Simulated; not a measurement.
Start from this file.

```xyz
8
Lattice="3.8313 0.0000 0.0000 0.0000 5.6406 0.0000 0.0000 0.0000 6.3326" Properties=species:S:1:pos:R:3 pbc="T T T"
Si    0.0000    1.8802    0.3990
Si    0.0000    3.7604    3.5653
Si    0.0000    1.8802    2.7673
Si    0.0000    3.7604    5.9336
Si    1.9157    4.7005    0.3990
Si    1.9157    0.9401    3.5653
Si    1.9157    4.7005    2.7673
Si    1.9157    0.9401    5.9336
```

Question: What does this file describe?

Answer: The element is silicon. It belongs to space group Cmcm (No. 63) and has a base-centred orthorhombic lattice. The cell holds eight atoms. Si is linked to four Si in a distorted tetrahedral arrangement at 2.04 to 2.37 Å. The bonds build a three-dimensional framework.

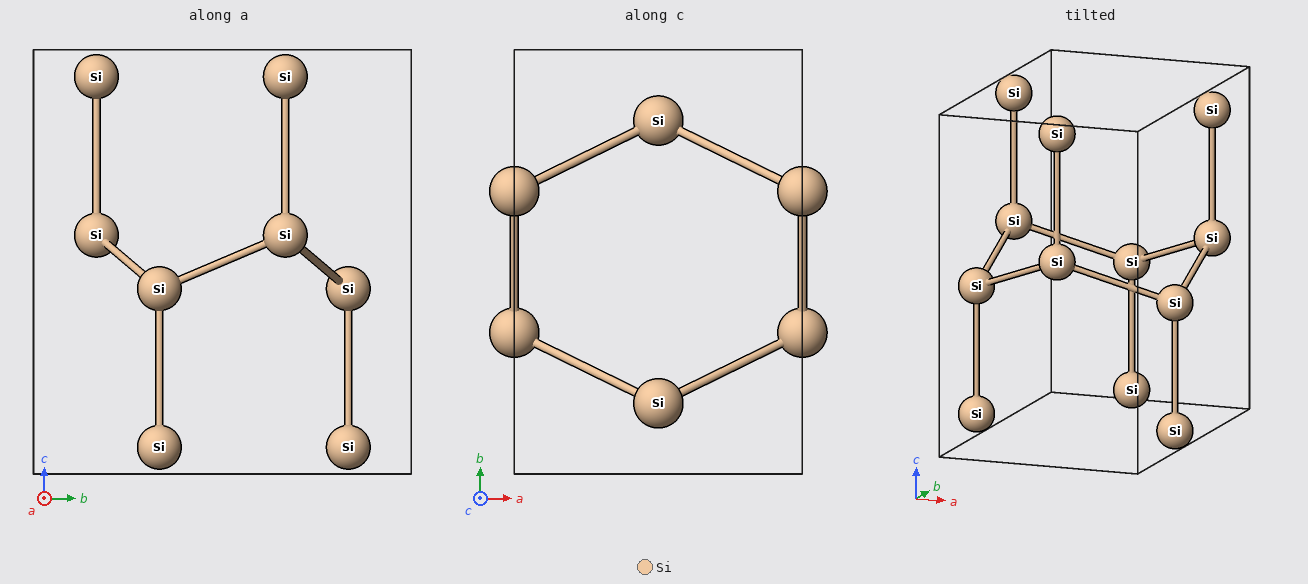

Ball-and-stick drawing of the structure, looking along the a axis, along the c axis and slightly off an axis. One conventional unit cell is outlined, and atoms on its boundary appear in each equivalent place.

The structure was taken from a structure listed in the Materials Project. The cell was then strained or its atoms displaced on purpose. The program was used for an electronic-structure calculation on it.

At this level of theory the run's own cell isn't at rest (compressed, at 25 GPa and force components up to 3.4 eV/Å), so its distances can differ from those at equilibrium, the more so the softer the solid.

Time and hardware: the r2SCAN single point behind this (4 atoms in its input) took 18 s of wall time on one thread of Arm Neoverse V2, with a peak memory of 0.57 GiB. The command was `dft run input.yaml --threads 1 --pin off --max-ram 2560MiB --backend cpu --events-out ev --progress --plain --runs-dir out`. The host was shared, and the program was a development build.
